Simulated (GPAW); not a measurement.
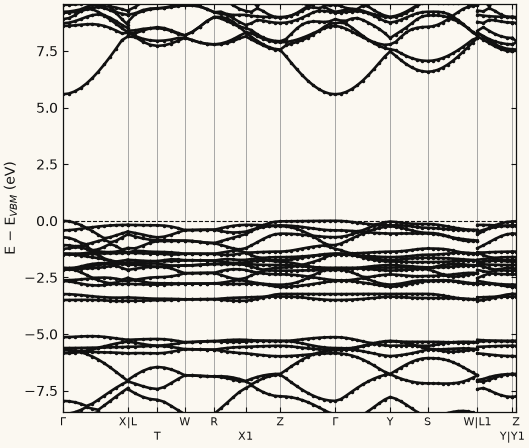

Band structure. Energies are counted from the top of the valence band.

Calculation on SiO₂, space group Imma (No. 74), 12 atoms in the primitive cell; a = 7.03 Å, b = 7.03 Å, c = 7.03 Å, α = 136.18°, β = 94.40°, γ = 101.64°.

Level of theory: PBEsol, PAW data sets generated in the run's folder for this functional, no spin polarisation, no spin-orbit coupling, 4×4×4 k mesh, 800 eV cutoff, Fermi-Dirac smearing of 0.05 eV; code GPAW 26.7.0.

**Is there a gap? Give its size, its kind and where the band edges lie.**

An insulator. The gap along this path is 5.59 eV and direct: both edges lie at Γ. At Z the top valence band lies only 0.02 eV lower.

**What are the direct gaps at W, Γ and T?**

The direct gaps are 8.49 eV at W, 5.59 eV at Γ and 7.92 eV at T.

**How much do the top valence band and the lowest conduction band disperse along the path?**

The top valence band spans 0.4 eV and the lowest conduction band 2.6 eV.

**How many bands meet at the valence-band top?**

The top valence level at Γ is a single band, not degenerate (spin aside).

LDA, GGA and most meta-GGA functionals understate gaps. The cell is at 4 GPa in this functional. The usual form of SiO2 is α-quartz. In reduced coordinates of the cell that was run, X is (0.325, −0.325, −0.325), L is (0.292, −0.359, −0.292), T is (0, −0.5, 0), W is (−0.25, −0.25, −0.25), R is (0, 0, −0.5), X1 is (−0.325, 0.325, −0.675), Z is (−0.5, 0.5, −0.5), Y is (−0.466, −0.466, 0.466), S is (−0.5, 0, 0), L1 is (−0.292, −0.641, 0.292) and Y1 is (−0.534, 0.466, −0.466).

The PBEsol band structure behind this (12 atoms in its input) took 34 min on one thread of Intel Xeon at 2.7 GHz. The host was shared with other jobs.
